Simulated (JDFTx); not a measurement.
# Energy of KBr along an even scaling of the cell

System: KBr (2 atoms in the cell).
Method: Kohn-Sham DFT of a periodic cell, PBE, PseudoDojo-SR-PBE-0.5-standard, no spin polarisation (JDFTx 1.7.0 (patched build)).

The 7 runs differ only in the geometry, by an even scaling of the cell at fixed fractional positions. The structure derives from a Materials Project entry.

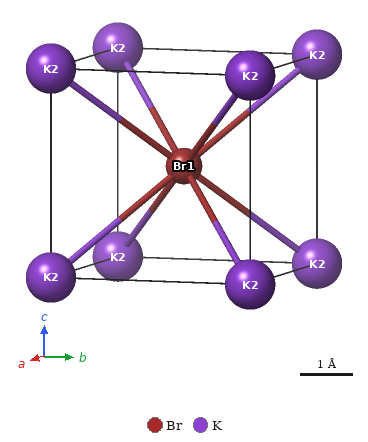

Figure 1. The structure of run 4 (ball-and-stick view of the cell of the calculation, seen slightly off an axis; atoms are numbered from 1 in the order of the input).

**Input of run 4**
```
lattice \
    7.6411056952     0.0000000000     0.0000000000 \
    0.0000000000     7.6411056952     0.0000000000 \
    0.0000000000     0.0000000000     7.6411056952
coords-type Lattice
ion Br     0.5000000000     0.5000000000     0.5000000000 1
ion K      0.0000000000     0.0000000000     0.0000000000 1

ion-species pseudo/Br.upf
ion-species pseudo/K.upf
elec-cutoff 37
elec-ex-corr gga-PBE
kpoint-folding 7 7 7
elec-smearing Fermi 0.0018374661
elec-n-bands 14
electronic-SCF nIterations 100 energyDiffThreshold 1e-08
electronic-minimize nIterations 30 energyDiffThreshold 1e-7
forces-output-coords Cartesian

dump-name run.$VAR
dump End Ecomponents EigStats BandEigs Kpoints Forces Stress
```

Command:
```bash
jdftx -c 1 -i KBr.in -o KBr.out
```

Run 5 differs from it as follows:
```diff
-    7.6411056952     0.0000000000     0.0000000000 \
-    0.0000000000     7.6411056952     0.0000000000 \
-    0.0000000000     0.0000000000     7.6411056952
+    7.6917105190     0.0000000000     0.0000000000 \
+    0.0000000000     7.6917105190     0.0000000000 \
+    0.0000000000     0.0000000000     7.6917105190
```

**Results, with one run withheld**

| run | volume per atom (Å³) | free energy per atom, from the lowest run given (meV) | pressure (GPa) | gap on the mesh (eV) |
| --- | --- | --- | --- | --- |
| 1 | 31.072 | 5.67 | 1.04 | 4.09 |
| 2 | 31.733 | 2.23 | 0.63 | 4.02 |
| 3 | 32.394 | 0.40 | 0.26 | 3.95 |
| 4 | 33.055 | 0.00 | −0.07 | 3.89 |
| 5 | 33.716 | ? | ? | ? |
| 6 | 34.378 | 2.87 | −0.61 | 3.77 |
| 7 | 35.039 | 5.87 | −0.85 | 3.72 |

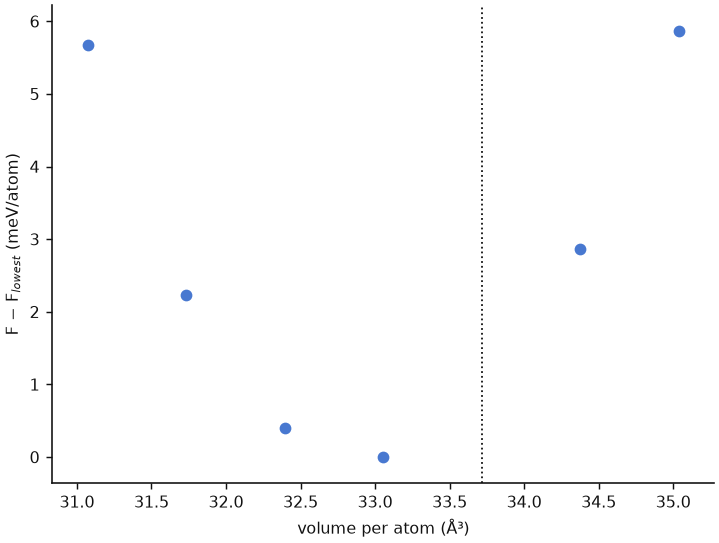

Figure 2. Free energy per atom of the runs given; the dotted line marks run 5.

Estimate the energy of run 5 from the others.

A cubic polynomial in V^(−2/3) (the Birch–Murnaghan form), fitted to the 6 runs given, misses them by under 0.01 meV per atom. With x = V^(−2/3) − 0.09740 Å⁻², it reads F = −0.025654 + 36.045 x + 3.8272e+05 x² + 1.782e+06 x³ (meV per atom). At run 5 it gives 0.87 meV per atom, and the run itself gives 0.87. The slope of the fit gives a pressure −dF/dV of −0.35 GPa there, and the run prints −0.36 GPa. The fit has its minimum at 32.921 Å³ per atom, where V d²F/dV² gives 15.7 GPa: the bulk modulus at this level, since symmetry fixes the shape and the positions. The gap on the mesh goes, without turning, from 4.09 eV in run 1 to 3.72 eV in run 7; run 5 has 3.83 eV. These are gaps of this functional on this mesh, which can miss the band edges; they aren't the measured gap.

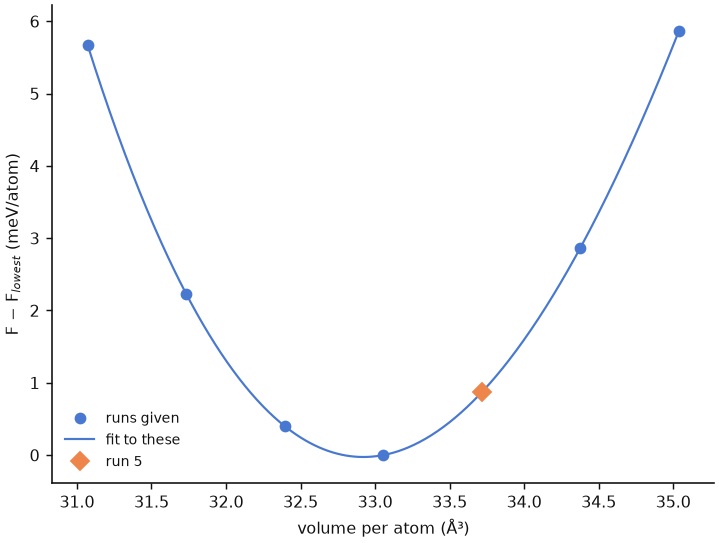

Figure 3. The fit and the withheld run.

**Some lines of the output (run 5)**
```
[...]
unit cell volume = 455.06
     Etot =      -42.0534803265327497
        F =      -42.0534803265327497
	HOMO-LUMO gap: +0.140706
	Optical gap  : +0.149164 at state 0 ( [ +0.000000 +0.000000 +0.000000 ] spin 0 )
```

Notes on the run: WARNING: large normalization error in atomic orbital 2s (integral: 0.980832). Points of doubt noted for this run: empty levels loose.

Run times: 7 timed runs behind this (PBE equation of state; inputs of 2 atoms) took 58 to 64 s of wall time each (median 63 s), on one thread of Arm Neoverse V2. The hosts were shared, so the times are rough.
